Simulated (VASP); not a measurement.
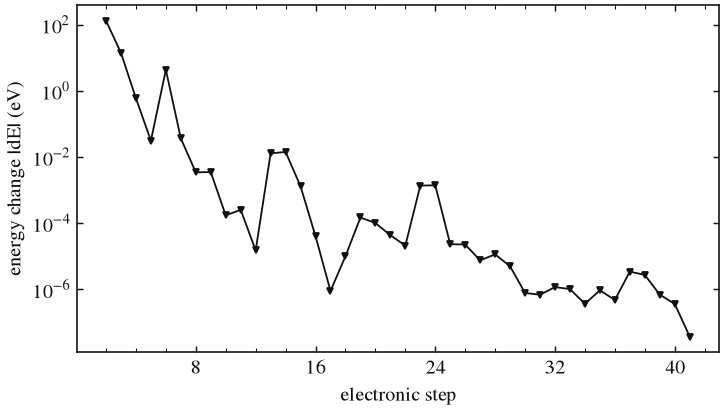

The plot shows the electronic steps of a calculation: energy change |dE|.

The run: LaP (I4/mmm, 2 atoms in the cell; biaxial_xy strain −5.6%), by VASP, DFT, r2SCAN, plane waves, PAW; cutoff 520 eV, 8×8×8 k-mesh, Fermi–Dirac smearing of 0.02 eV.

Question: Did the calculation converge?

Answer: The run converged; it took 41 steps. The energy change falls unevenly and jumps up by a factor of two or more 7 times on the way down, most sharply at step 13 (by about 3 orders of magnitude). The jump at step 6 comes where the charge density, held fixed for the first 5 steps, starts to be updated.

Question: Read the energy change at the first and at the last step drawn.

Answer: It starts near 100 and ends near 4 × 10⁻⁸ eV.

Timing: the r2SCAN single point behind this (2 atoms in its input) needed 4.9 min (wall time) on one MPI rank of Intel Xeon Platinum 8488C. Launch command: `mpirun -np 1 vasp_std`. The host was shared, so the time is rough.
